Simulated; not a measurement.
## Electronic structure of CdIn$_{2}$S$_{4}$ in real space

CdIn$_{2}$S$_{4}$, 56 atoms, a = 10.80 Å, b = 10.80 Å, c = 10.80 Å, α = 90.00°, β = 90.00°, γ = 90.00°.

Space group Fd-3m.

Theory: DFT PBE, plane waves, PAW.

In a PAW calculation such maps are meaningful between the atoms, not at the nuclei.

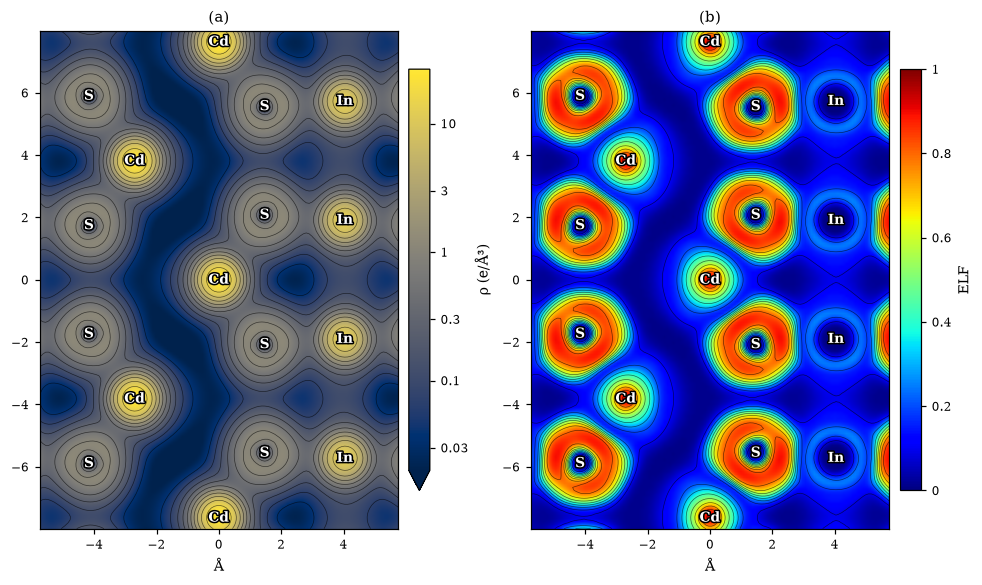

Figure 1. (a) valence charge density (pseudo); (b) ELF on the (110) plane of the conventional cell.

What do the fields say about this system?

Answer.
- The plane passes through Cd, In and S nuclei.
- Cd–S (2.54 Å): the density is about 0.4 e/Å³ at the midpoint; the ELF peaks at about 0.90 in the valence shell of S, 0.8 Å from its nucleus, and is about 0.30 at the midpoint.
- In–S (2.59 Å): ρ at the midpoint is about 0.39 e/Å³; the ELF peaks at about 0.90 in the valence shell of S, 0.8 Å from its nucleus, and is about 0.40 at the midpoint.
- Between the atoms the lowest density in this plane is 0.01 e/Å³.
- The features right at Cd lie inside the PAW spheres, where the map follows smoothed inner orbitals and isn't to be read closely.

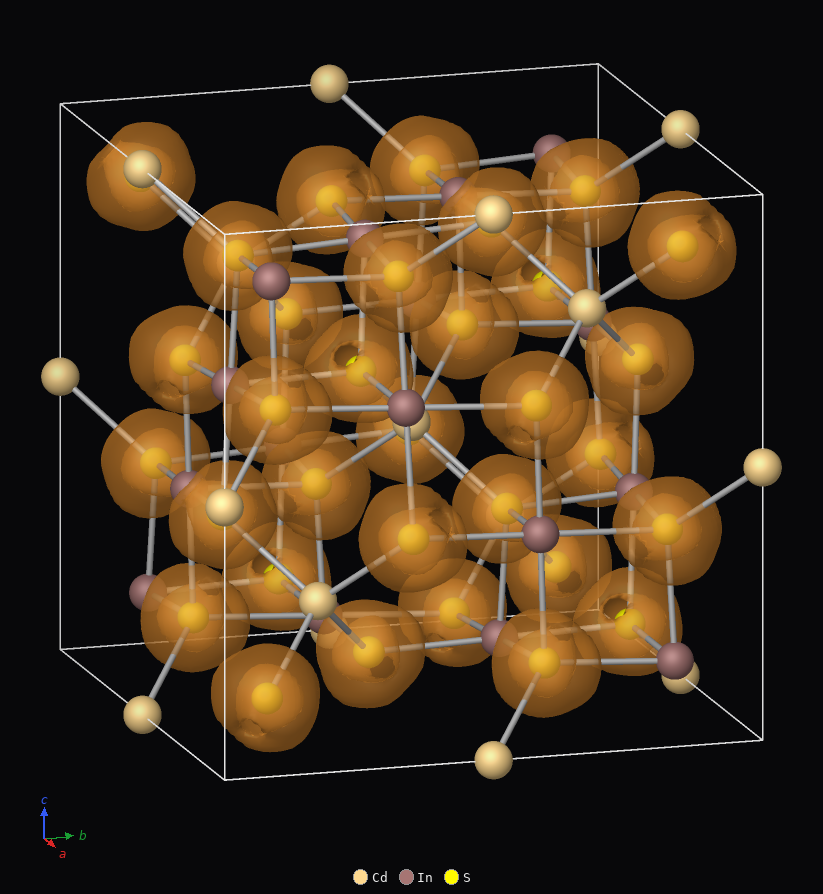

Figure 2. Isosurface of the electron localisation function at 0.8 (orange), seen slightly off an axis. Core shells and regions of very low density are left out. Sticks mark near contacts.

Identify the bonds, lone pairs and shells in this picture.

Answer. The surface consists of 32 regions wrapped around S (the valence shell of each), counted in one cell of 56 atoms. Regions shared between cells count once.

Does the calculation make it a metal, or give it a gap?

Answer. It is gapped, with a Kohn–Sham gap of 1.4 eV on the k-point mesh, an upper bound to the gap of this method.

The run behind this (14 atoms in its input) took 4.4 s (wall time) on one thread (processor not recorded). The program was a development build.
